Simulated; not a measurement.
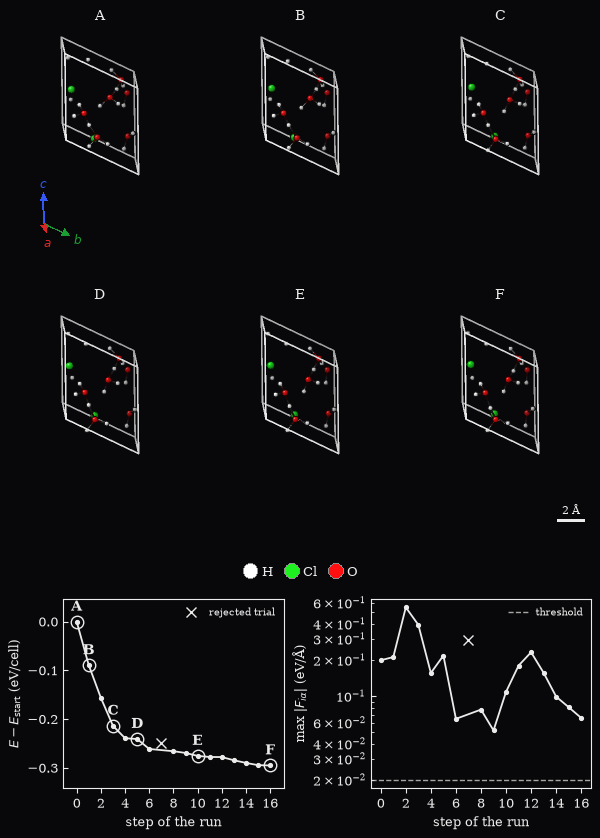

Frames of a relaxation of solid H$_{7}$ClO$_{3}$ (set up in Cc), marked on the history of the run. A ball-and-stick model of the cell of the calculation (origin shifted), seen from a free direction.

All numbers below come from DFT, PBE, plane-wave PAW, default files, scalar-relativistic.

Input file:
```yaml
crystal:
  lattice:
    - [3.885063, -5.328993, 0.0]
    - [3.885063, 5.328993, 0.0]
    - [-3.68657, 0.0, 5.383122]
  atoms:
    - { symbol: H, position: [0.214258, 0.050308, 0.409998] }
    - { symbol: H, position: [0.457586, 0.295311, 0.579003] }
    - { symbol: H, position: [0.050308, 0.214258, 0.909998] }
    - { symbol: H, position: [0.295311, 0.457586, 0.079003] }
    - { symbol: H, position: [0.796775, 0.677852, 0.728911] }
    - { symbol: H, position: [0.565186, 0.561303, 0.460379] }
    - { symbol: H, position: [0.677852, 0.796775, 0.228911] }
    - { symbol: H, position: [0.561303, 0.565186, 0.960379] }
    - { symbol: H, position: [0.549727, 0.832709, 0.736146] }
    - { symbol: H, position: [0.386763, 0.914373, 0.867183] }
    - { symbol: H, position: [0.448852, 0.042107, 0.694537] }
    - { symbol: H, position: [0.832709, 0.549727, 0.236146] }
    - { symbol: H, position: [0.914373, 0.386763, 0.367183] }
    - { symbol: H, position: [0.042107, 0.448852, 0.194537] }
    - { symbol: Cl, position: [0.81668, 0.140962, 0.458752] }
    - { symbol: Cl, position: [0.140962, 0.81668, 0.958752] }
    - { symbol: O, position: [0.348513, 0.156903, 0.581352] }
    - { symbol: O, position: [0.156903, 0.348513, 0.081352] }
    - { symbol: O, position: [0.612756, 0.614922, 0.635854] }
    - { symbol: O, position: [0.614922, 0.612756, 0.135854] }
    - { symbol: O, position: [0.516292, 0.971669, 0.815493] }
    - { symbol: O, position: [0.971669, 0.516292, 0.315493] }
kpoints:
  mp_grid: { grid: [4, 4, 4] }
scf:
  occupations: { method: fermi_dirac, width: 0.02 }
hamiltonian:
  xc: pbe
  pseudopotentials: { kind: paw }
output:
  forces: true
  stress: true
  populations: true
  efg:
    quadrupole_moments_barn: { H: 0.00285783, Cl: -0.08112, O: -0.02558 }
    contact_densities: true
  write_density: true
  write_potential: true
  elf: true
  volumetric_format: npy
relax:
  f_tol: 0.02
  max_steps: 60
```

Launched with:
```bash
dft run input.yaml --threads 1 --pin off --max-ram 2560MiB --backend cpu --events-out ev --progress --plain --runs-dir out
```

> Describe the path.

The run was cut off at its time limit before the relaxation converged, so the last structure is only a point on the way. The largest moves, 0.62 Å, are those of H1 and H3. H3 goes along [−1 2 −2]. Largest moves by element: H 0.62 Å, Cl 0.30 Å, O 0.27 Å. The cell stays as it was. Near-neighbour distances that change, for instance: H11–O17 1.382 → 1.107 Å, H11–O21 1.083 → 1.344 Å, H1–O17 0.982 → 1.024 Å, H12–O22 1.020 → 0.986 Å. Among the angles between lasting bonds that change: H9–O21–H10 110.3° → 106.3°, H7–O20–H8 107.2° → 103.4°. The space group stays Cc (No. 9). The energy falls by 0.295 eV per cell of the calculation in 15 accepted moves (16 points after the start). The largest force component goes from 0.2 to 0.066 eV/Å. The line search rejected the trial step at point 7 of the run, counted from 0. From step 0 to 1: H atoms move most (0.19 Å), energy −89.4 meV per cell of the calculation. From step 1 to 3: H atoms move most (0.39 Å), energy −0.124 eV per cell of the calculation. From step 3 to 5: Cl atoms move most (0.18 Å), energy −27.1 meV per cell of the calculation. From step 5 to 10: H atoms move most (0.13 Å), energy −34.6 meV per cell of the calculation. From step 10 to 16: H atoms move most (0.16 Å), energy −19.6 meV per cell of the calculation.

Run time: the run behind this (22 atoms in its input) was stopped at its time limit after 5.1 min of wall time on one thread of Arm Neoverse V2. The host was shared, and the program was a development build.
